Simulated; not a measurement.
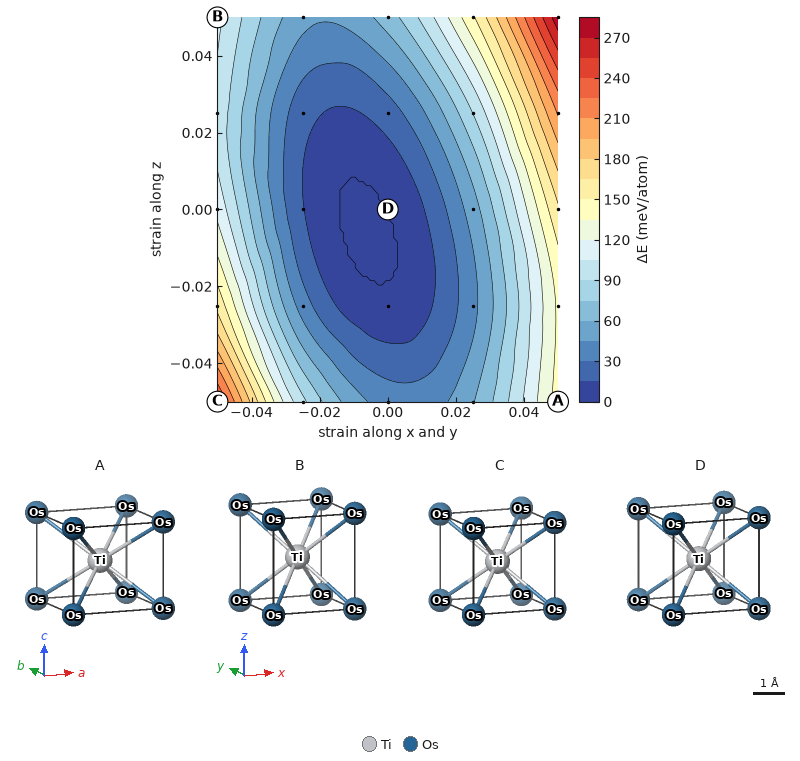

Energy scan for a crystal of TiOs (Pm-3m), in which the cell is strained equally along x and y and separately along z, with the atoms kept at their fractional coordinates. x, y and z are the Cartesian axes of the input. The map is interpolated between the computed points (dots). The lettered frames are marked on it. Style: ball-and-stick. Shown: the cell of the calculation, slightly off an axis.

Theory: DFT PBEsol, scalar-relativistic, plane waves, PAW. Set-up: plane-wave cutoff 420 eV; k-point mesh 16 × 16 × 16; occupations gaussian; smearing width 0.15 eV; no spin polarisation. Energies (free energies at the smearing named) are counted from the cell as listed in its source, which wasn't relaxed.

Q: Where is the lowest point of the map, and what else does it tell?

A: In pairs of (strain along x and y; strain along z): the lowest computed point lies at (0.000, 0.000) (0.0 meV/atom), the highest at (0.050, 0.050) (279.5 meV/atom). The valley is tilted: raising the in-plane strain is made harder by raising the strain along z. Over the ranges scanned the energy rises more along the first axis, the in-plane strain. The pressure runs from −30.6 GPa at (0.050, 0.050) to 48.3 GPa at (−0.050, −0.050). The frames lie at A (0.050, −0.050): 141.0 meV/atom, B (−0.050, 0.050): 108.3 meV/atom, C (−0.050, −0.050): 240.9 meV/atom, D (0.000, 0.000): 0.0 meV/atom.

The computed points:

Rows: strain along x and y; columns: strain along z; values in meV/atom.

|  | −0.050 | −0.025 | 0.000 | 0.025 | 0.050 |
| --- | --- | --- | --- | --- | --- |
| −0.050 | 240.9 | 161.0 | 115.8 | 100.0 | 108.3 |
| −0.025 | 94.0 | 38.4 | 16.1 | 21.5 | 50.3 |
| 0.000 | 38.7 | 3.6 | 0.0 | 22.8 | 67.7 |
| 0.025 | 59.0 | 41.0 | 53.1 | 90.1 | 147.9 |
| 0.050 | 141.0 | 137.8 | 162.7 | 211.3 | 279.5 |

Timing: 25 of the runs behind this (PBEsol single point; inputs of 2 atoms) took 4 to 17 s of wall time each (median 12 s), on one thread of Arm Neoverse V1. Launch command: `dft run input.yaml --threads 1 --pin off --max-ram 2560MiB --backend cpu --events-out ev --progress --plain --runs-dir out`. The hosts were shared, and the program was a development build.
